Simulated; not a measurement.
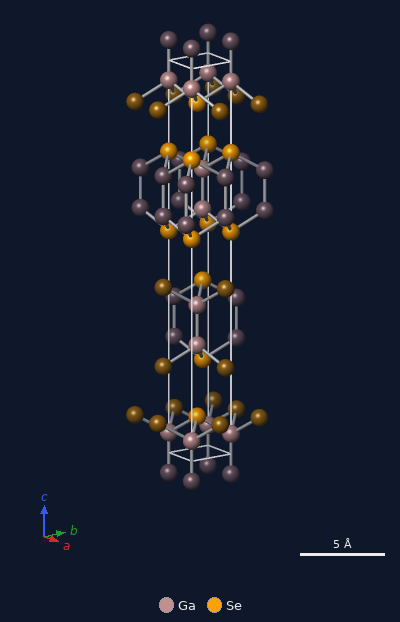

The input geometry (ball-and-stick view of the cell 3 times as large as that of the calculation, set on its symmetry axes, seen slightly off an axis; neighbours outside the cell are drawn fainter).

**Run report: GaSe, geometry relaxation**

- system: GaSe (4 atoms in the cell)
- method: DFT PBE+D3(BJ), scalar-relativistic, plane waves, PAW, no spin polarisation

The structure derives from a Materials Project entry.

**What the program printed**
```
basis.fft_grid_basis auto: the FFT boxes are laid along the combinations [[1, -1, 0], [0, 1, 0], [0, -1, 1]] of the cell's own vectors, 3.772, 8.228 and 3.772 Å long. The dense box has 27×60×27 points. Along the cell's own vectors, as sized, it would have 60×60×60, 4.94 times as many. Of the 6 symmetry operations that the crystal satisfies within crystal.symmetry.tolerance (time reversal apart; of a slab, those that keep its plane) the dense box along the cell's own vectors carries 6, and the one as laid loses 4 of those. basis.fft_grid_basis: typed keeps the cell's own vectors: state it where this run's energies or levels are differenced outside the engine with another run's, or held beside a run that keeps those vectors. Those combinations have planes normal to reciprocal vector 3, as the cell's own vectors have. Each planar average written beside output.write_density, output.write_potential has a row for each plane of the box: 27. The volumetric files lie along those combinations, not along the cell's own vectors: a cube or XSF file states them, and fields.json those of NumPy files.
Engine: dft, x86_64-unknown-linux-gnu
Pseudopotentials: kind: paw
Pseudopotential: Ga, paw, valence charge 13, recommended cutoff 420 eV (normal), Ga.paw
Pseudopotential: Se, paw, valence charge 16, recommended cutoff 420 eV (normal), Se.paw
Functional definition: PBE
  parameter kappa = 0.804
  parameter beta = 0.06672455060314922
  exchange = pbe_x(kappa = kappa, mu = beta*pi^2/3)
  correlation = pbe_c(beta = beta)
Crystal: 4 atoms, lattice volume = 97.791 Å³
Basis set: ecut = 420 eV, 1929 PW (Γ), FFT grids on a1−a2, a2, −a2+a3, exchange–correlation on 54×120×54 points (8 copies of the dense FFT grid, shifted against one another)
Bands: 35, of which v1, the nominal top of the filled ones, is band 29 counted from 1 (28 counted from 0)
Symmetry: 6 space group operations
Space group: R3m (ITA 160), of the structure as read, at distance tolerance 4.6e-5 Å
k-points: 85 of 729 (time reversal used)
Non-local potential: Ga, projectors of the file, l = 0: 2, l = 1: 2, l = 2: 3, l = 3: 1
Non-local potential: Se, projectors of the file, l = 0: 2, l = 1: 2, l = 2: 3, l = 3: 1
PAW form: soft (Blöchl's): semilocal exchange-correlation on the pseudo side does not see the compensation charge
PAW one-centre angular grid: Ga, 590 points (default); XC on 64 Gauss nodes
PAW one-centre angular grid: Se, 590 points (default); XC on 64 Gauss nodes
Initial density: superposition of atomic densities (neutral atoms: chi_scale 0, normalization atom), corrected by the library's trained network
Initial wavefunctions: pseudopotential atomic-orbital guess
Functional: x = pbe(κ = 0.804, μ = 0.2195149727645171), c = pbe(β = 0.06672455060314922)
SCF iter   1: F=—  HF=-18507.678741 eV  |F-HF|=—  |Δ(HF+E_count)|=         —  Δρ=1.57e-3  dr2=1.90e-3  ethr=1.77e-3  ⟨swp⟩=6.1  Hψ=11238  notcnv=0
preconditioner: auto → Resta (q_TF=auto, 2.501 Å⁻¹)  ε∞=3.5  [insulator: Δε(μ)=0.963 eV  Ē_g=14.602 eV  σ=0.020 eV  W_gap=1.00  n_scr=30 (ndim 8)  ℏωp=23.1 eV  f_vac=0.091  D(μ)=0.00/eV (n_scr^D=0)  ε∞_Penn≈3.5]
SCF iter   2: F=—  HF=-18507.677655 eV  |F-HF|=—  |Δ(HF+E_count)|=   1.09e-3  Δρ=8.77e-4  dr2=5.08e-4  ethr=3.27e-6  ⟨swp⟩=2.0  Hψ=6475  notcnv=0  defer=79
SCF iter   3: F=—  HF=-18507.677647 eV  |F-HF|=—  |Δ(HF+E_count)|=   8.17e-6  Δρ=4.16e-4  dr2=1.25e-4  ethr=8.76e-7  ⟨swp⟩=2.0  Hψ=4484  notcnv=0  defer=79
SCF iter   4: F=—  HF=-18507.677719 eV  |F-HF|=—  |Δ(HF+E_count)|=   7.16e-5  Δρ=1.17e-4  dr2=9.35e-6  ethr=2.16e-7  ⟨swp⟩=2.0  Hψ=3642  notcnv=0  defer=79
SCF iter   5: F=—  HF=-18507.677733 eV  |F-HF|=—  |Δ(HF+E_count)|=   1.41e-5  Δρ=3.18e-5  dr2=1.61e-6  ethr=1.61e-8  ⟨swp⟩=2.0  Hψ=5342  notcnv=0  defer=79
SCF iter   6: F=—  HF=-18507.677735 eV  |F-HF|=—  |Δ(HF+E_count)|=   1.70e-6  Δρ=1.69e-5  dr2=3.88e-7  ethr=2.78e-9  ⟨swp⟩=2.0  Hψ=5342  notcnv=0  defer=79
SCF iter   7: F=-18507.677735 eV  HF=-18507.677735 eV  |F-HF|=4.68e-8  |Δ(HF+E_count)|=   4.14e-7  Δρ=4.22e-6  dr2=2.39e-8  ethr=1.72e-10  ⟨swp⟩=11.4  Hψ=25245  notcnv=0
SCF 1 converged in 7 iterations: F = -18507.677735 eV  dr2 = 2.39e-8
  Residual-converged pass: ⟨swp⟩=1.0  Hψ=3315  notcnv=0  max |occ|·‖R‖ = 7.0e-9 eV (tolerance 1.0e-8 eV)  dr2=2.39e-8  dr2_onsite=2.35e-9  max |Δocc| = 1.2e-265
  greatest PAW one-centre occupation: 1.000 electrons in one spin orbital (limit 2), on the Se atom at site 2 (counted from 0), in its partial waves of l = 2
relax step   1: F+E_penalty+E_count = -18507.67773501 eV  Δ(F+E_penalty+E_count) = +0.000e0 eV  max|allowed force component| = 2.013e-4 eV/Å  Δτ_max = 0.0000 Å  P = -0.003 GPa  Ω = 97.791 Å³  (7 SCF iters, dr2 threshold 1.00e-7 eV, accepted)
Initial density: handed on by an earlier stage of this run
Initial wavefunctions: pseudopotential atomic-orbital guess (no wavefunctions were taken with the density)
iter 1 solved again at ethr=2.73e-7 eV; its pass at ethr=3.10e-3 eV (dr2=1.59e-4 eV) is discarded
SCF iter   1: F=—  HF=-18507.677729 eV  |F-HF|=—  |Δ(HF+E_count)|=         —  Δρ=4.17e-6  dr2=2.37e-8  ethr=2.73e-7  ⟨swp⟩=3.0  Hψ=18327  notcnv=0
eigensolver tolerance schedule: the retry pair's looser diagonalisation over-reported the residual by 6683.24 of it (diagonalisation noise at 1.44 of the residual, at the tolerance the schedule requests for it); recorded, not acted on — ethr = c·dr2/N_el stays at c = 1.0e-1
preconditioner: auto → Resta (q_TF=auto, 2.501 Å⁻¹)  ε∞=3.5  [insulator: Δε(μ)=0.965 eV  Ē_g=14.598 eV  σ=0.020 eV  W_gap=1.00  n_scr=30 (ndim 8)  ℏωp=23.1 eV  f_vac=0.086  D(μ)=0.00/eV (n_scr^D=0)  ε∞_Penn≈3.5]
SCF iter   2: F=—  HF=-18507.677735 eV  |F-HF|=—  |Δ(HF+E_count)|=   5.93e-6  Δρ=2.99e-6  dr2=1.23e-8  ethr=4.09e-11  ⟨swp⟩=3.0  Hψ=6471  notcnv=0
SCF iter   3: F=—  HF=-18507.677735 eV  |F-HF|=—  |Δ(HF+E_count)|=   2.78e-8  Δρ=1.77e-6  dr2=3.16e-9  ethr=2.11e-11  ⟨swp⟩=2.0  Hψ=5440  notcnv=0
SCF iter   4: F=—  HF=-18507.677735 eV  |F-HF|=—  |Δ(HF+E_count)|=   1.98e-9  Δρ=6.84e-7  dr2=4.72e-10  ethr=5.44e-12  ⟨swp⟩=2.0  Hψ=4590  notcnv=0
SCF iter   5: F=—  HF=-18507.677735 eV  |F-HF|=—  |Δ(HF+E_count)|=  1.13e-10  Δρ=4.24e-7  dr2=1.39e-10  ethr=1.00e-12  ⟨swp⟩=2.5  Hψ=4534  notcnv=0
SCF iter   6: F=-18507.677735 eV  HF=-18507.677735 eV  |F-HF|=3.64e-12  |Δ(HF+E_count)|=  9.09e-11  Δρ=6.00e-8  dr2=3.53e-12  ethr=1.00e-12  ⟨swp⟩=4.2  Hψ=15147  notcnv=0
SCF 2 converged in 6 iterations: F = -18507.677735 eV  dr2 = 3.53e-12
relax step   2: F+E_penalty+E_count = -18507.67773502 eV  Δ(F+E_penalty+E_count) = -9.983e-9 eV  max|allowed force component| = 1.654e-4 eV/Å  Δτ_max = 0.0000 Å  P = -0.003 GPa  Ω = 97.791 Å³  stress off target by 8.93e-3 GPa  SCF on the basis re-selected at this cell (its energy is not comparable with the rows above)  (6 SCF iters)
```

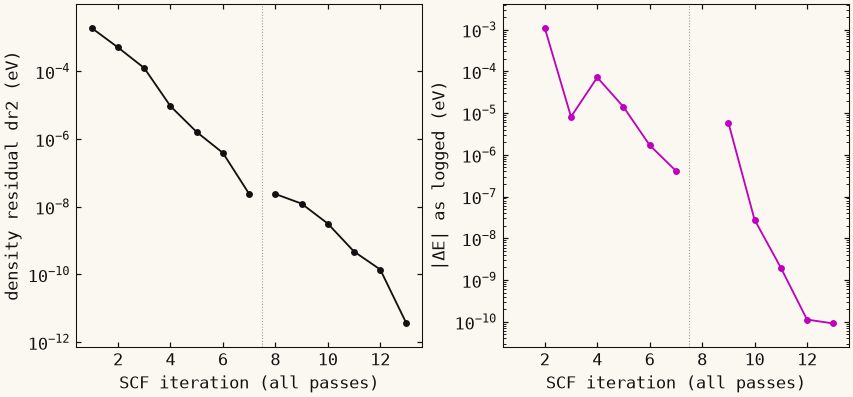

Convergence of the self-consistent field: density residual dr2 and size of the energy change against the SCF iteration. The dotted lines part the SCF passes of the relaxation: geometry steps, rejected trials and re-solves on a re-selected basis. The passes take 7 and 6 iterations.

```
basis re-selected at this cell: Δ(F+E_penalty+E_count) = -9.983e-9 eV, ΔP = +0.000 GPa vs the last step (what re-selecting the basis moved, of the pressure what is left beyond the Pulay correction that the steps carried, after the strain that the cell walked since its last selection, with what the two solves' SCF thresholds leave and, on support functions, any second-order correction that the steps lacked; it is no measure of the basis error at this ecutwfc). This SCF's stress stands 8.93e-3 GPa from its target on what of the cell is left free (relax.cell.stress_tol is 5.00e-2 GPa) and its largest allowed force component is 1.65e-4 eV/Å (relax.f_tol is 5.00e-3 eV/Å): within both
SCF converged after 6 iterations
Free energy (F): -18507.677735 eV
Harris-Foulkes:  -18507.677735 eV  (|F-HF|=3.64e-12)
Internal energy: -18507.677735 eV  (E = F + TS)
E sigma→0 (E₀):  -18507.677735 eV
Fermi energy:    7.854070 eV
--- Per-component energies (eV) ---
  E_band       = -928.995335
  E_kinetic    = 467.899564
  E_local      = -9348.668796  (includes V_loc(G=0)·N_el)
  E_nonlocal   = -342.309686
  E_hartree    = 4494.874095
  E_xc         = -346.415579
  E_vxc        = -311.980502  (∫ρ·V_xc dr)
  E_paw        = -7799.751821  (= ΣΔE_a)
  E_vpaw       = -383.682585  (= ΣTr[D̂ρ^β])
  E_aug_tail   = -0.001397  (compensation charges beyond the density's cutoff)
  E_ewald      = -5632.135626
  E_disp       = -1.168491  (pairwise vdW)
  E_smearing   = -0.000000  (= −TS)
  E_closure    = 0.000000  (closes the sum)
  Σ components = -18507.677735   (vs F -18507.677735, Δ=0.00e0)
--- Forces (eV/Å), atoms counted from 1 ---
  atom   1  Ga     0.00000000     0.00000000     0.00010014
  atom   2  Ga    -0.00000000    -0.00000000    -0.00008645
  atom   3  Se     0.00000000    -0.00000000    -0.00016539
  atom   4  Se     0.00000000     0.00000000     0.00015167
  max |Σ_I F_I| component: 2.14e-8 eV/Å
--- Stress (GPa, compression-positive) ---
       -0.000560       0.000000      -0.000000
        0.000000      -0.000560      -0.000000
        0.000000      -0.000000      -0.008927
  P = ⅓ Tr σ = -0.0033 GPa (-0.033 kbar)
--- Band table (eV; the first three rows and the last of 85) ---
  k-point 0: bands = ["-40.3348", "-40.3348", "-40.3348", "-40.3348", "-40.2956", "-40.2956", "-40.2943", "-40.2943", "-40.2816", "-40.2799", "-7.7682", "-7.6442", "-7.6442", "-7.5841", "-7.5841", "-7.5836", "-7.5836", "-7.4304", "-7.4304", "-7.4235", "-6.8452", "-6.3903", "0.2772", "3.7835", "5.7564", "6.0629", "6.0629", "6.0666", "6.0666", "9.2828", "9.6164", "11.3880", "11.3880", "12.7061", "12.7061"]
  k-point 1: bands = ["-40.3348", "-40.3348", "-40.3348", "-40.3347", "-40.2956", "-40.2956", "-40.2943", "-40.2943", "-40.2815", "-40.2798", "-7.7696", "-7.6783", "-7.6427", "-7.6173", "-7.5857", "-7.5805", "-7.5791", "-7.4573", "-7.4312", "-7.3843", "-6.6973", "-6.2684", "0.3681", "3.5511", "4.9303", "5.5473", "5.8406", "5.9059", "6.1678", "9.7489", "10.1891", "10.9912", "11.6083", "12.3897", "13.0727"]
  k-point 2: bands = ["-40.3348", "-40.3348", "-40.3345", "-40.3345", "-40.2957", "-40.2956", "-40.2944", "-40.2943", "-40.2814", "-40.2797", "-7.7867", "-7.7232", "-7.6814", "-7.6404", "-7.5914", "-7.5710", "-7.5663", "-7.4706", "-7.4335", "-7.3501", "-6.3194", "-5.9460", "0.5386", "2.7208", "3.6227", "5.0965", "5.4133", "5.4967", "6.2431", "9.4658", "9.8337", "11.6843", "11.9813", "12.0343", "13.8165"]
  k-point 84: bands = ["-40.3348", "-40.3348", "-40.3348", "-40.3347", "-40.2956", "-40.2956", "-40.2943", "-40.2943", "-40.2815", "-40.2798", "-7.7683", "-7.6734", "-7.6428", "-7.6236", "-7.5857", "-7.5805", "-7.5790", "-7.4621", "-7.4312", "-7.3856", "-6.5082", "-6.4745", "0.7392", "2.7049", "5.1281", "5.2126", "5.7354", "6.0223", "7.3135", "9.1451", "10.1385", "11.0954", "11.5238", "12.3841", "13.1819"]
--- Relaxed structure (1 steps of the walk, 1 accepted, 1 SCFs on fresh bases) ---
  F+E_penalty+E_count = -18507.67773502 eV   max|allowed force component| = 1.654e-4 eV/Å   (the final SCF, on the basis selected at the relaxed cell)
  cell:  # Å, volume = 97.7908 Å³
    - [1.8862493832150529, 1.0890265891746422, 7.934311932797712]
    - [-1.8862493832150529, 1.0890265891746422, 7.934311932797712]
    - [0.0, -2.1780531782992854, 7.934311932804575]
  atoms:
    - { symbol: Ga, position: [0.9484836673000001, 0.9484836673000001, 0.9484836673000002] }
    - { symbol: Ga, position: [0.05113944310000001, 0.05113944310000001, 0.051139443100000015] }
    - { symbol: Se, position: [0.23246272200000007, 0.23246272200000007, 0.23246272200000007] }
    - { symbol: Se, position: [0.43391416760000007, 0.43391416760000007, 0.4339141676000001] }
```

**Trajectory as extended XYZ (Å, eV, eV/Å), 2 frames, from step=1 to step=2**
```
4
Lattice="1.8862 1.0890 7.9343 -1.8862 1.0890 7.9343 0.0000 -2.1781 7.9343" Properties=species:S:1:pos:R:3:forces:R:3 step=1 energy=-18507.67774 pressure_GPa=-0.00
Ga    0.0000    0.0000   22.5767    0.0000   0.0000   0.0001
Ga    0.0000    0.0000    1.2173    0.0000   0.0000  -0.0001
Se    0.0000    0.0000    5.5333    0.0000   0.0000  -0.0002
Se    0.0000    0.0000   10.3284    0.0000   0.0000   0.0001
4
Lattice="1.8862 1.0890 7.9343 -1.8862 1.0890 7.9343 0.0000 -2.1781 7.9343" Properties=species:S:1:pos:R:3:forces:R:3 step=2 energy=-18507.67774 pressure_GPa=-0.00
Ga    0.0000    0.0000   22.5767    0.0000   0.0000   0.0001
Ga    0.0000    0.0000    1.2173    0.0000   0.0000  -0.0001
Se    0.0000    0.0000    5.5333    0.0000   0.0000  -0.0002
Se    0.0000    0.0000   10.3284    0.0000   0.0000   0.0002
```

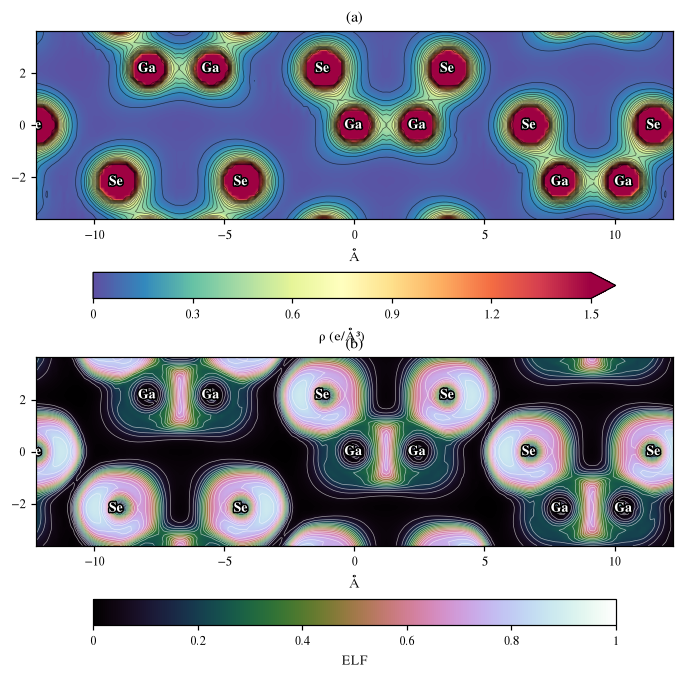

(a) valence pseudo-density; (b) electron localisation function on the (110) plane of the conventional cell. The plane passes through Ga and Se nuclei. Ga–Ga (2.44 Å): ρ is about 0.45 e/Å³ halfway; the ELF peaks at about 0.70 between the atoms. Ga–Se (2.47 Å): ρ is about 0.49 e/Å³ halfway; the ELF is about 0.70 at the midpoint. Away from the nuclei the density in this plane falls to 0.008 e/Å³ at its lowest. Core electrons are frozen (PAW), so the fields are smoothed inside the atomic spheres.

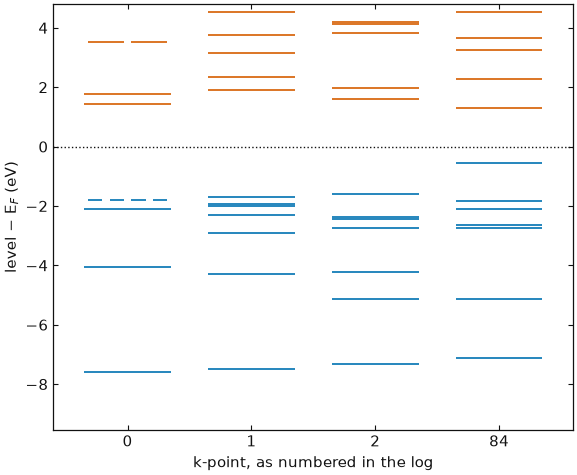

Kohn–Sham levels near the Fermi level (dotted) at the few k-points that the log prints; levels within 0.02 eV of each other stand side by side. Among these points the highest filled and lowest empty levels are 1.83 eV apart; the gap on the full mesh, 0.96 eV, has an edge at a point that isn't printed.

This output came from the following input.

**Input file**
```yaml
crystal:
  lattice:
    - [1.8862493832, 1.0890265892, 7.9343119328]
    - [-1.8862493832, 1.0890265892, 7.9343119328]
    - [0.0, -2.1780531783, 7.9343119328]
  atoms:
    - { symbol: Ga, position: [0.9484836673, 0.9484836673, 0.9484836673] }
    - { symbol: Ga, position: [0.0511394431, 0.0511394431, 0.0511394431] }
    - { symbol: Se, position: [0.232462722, 0.232462722, 0.232462722] }
    - { symbol: Se, position: [0.4339141676, 0.4339141676, 0.4339141676] }
basis:
  ecutwfc: 420
kpoints:
  mp_grid: { grid: [9, 9, 9] }
hamiltonian:
  xc: pbe
  dispersion: d3bj
scf:
  occupations: { method: gaussian, width: 0.02 }
output:
  forces: true
  stress: true
  eigenvalues: true
  write_density: true
  write_potential: true
  elf: true
  volumetric_format: npy
relax:
  adjacent_minimum: "off"
  f_tol: 0.005
  max_steps: 80
  cell: { stress_tol: 0.05 }
```

Launch command:
```bash
dft run input.yaml --threads 2 --pin off --max-ram 5120MiB --backend cpu --events-out ev --progress --plain --runs-dir out
```

**Results in brief**

```csv
quantity,value
outcome,converged
space group (tolerance 0.01 Å),R3m (160)
electrons treated,58
free energy,−18507.6777 eV
Fermi energy,7.854 eV
gap on the k-point mesh,0.96 eV
pressure,0.00 GPa
final volume,97.79 Å³
largest force (length of the vector) at the end,under 0.001 eV/Å
final cell,"a = 8.228 Å, b = 8.228 Å, c = 8.228 Å, α = 26.51°, β = 26.51°, γ = 26.51°"
hardware,"2 threads of AMD EPYC (Zen 3), 189 GiB of memory available, shared host"
wall time,81 s (CPU time 2.4 min)
peak memory,0.55 GiB
```
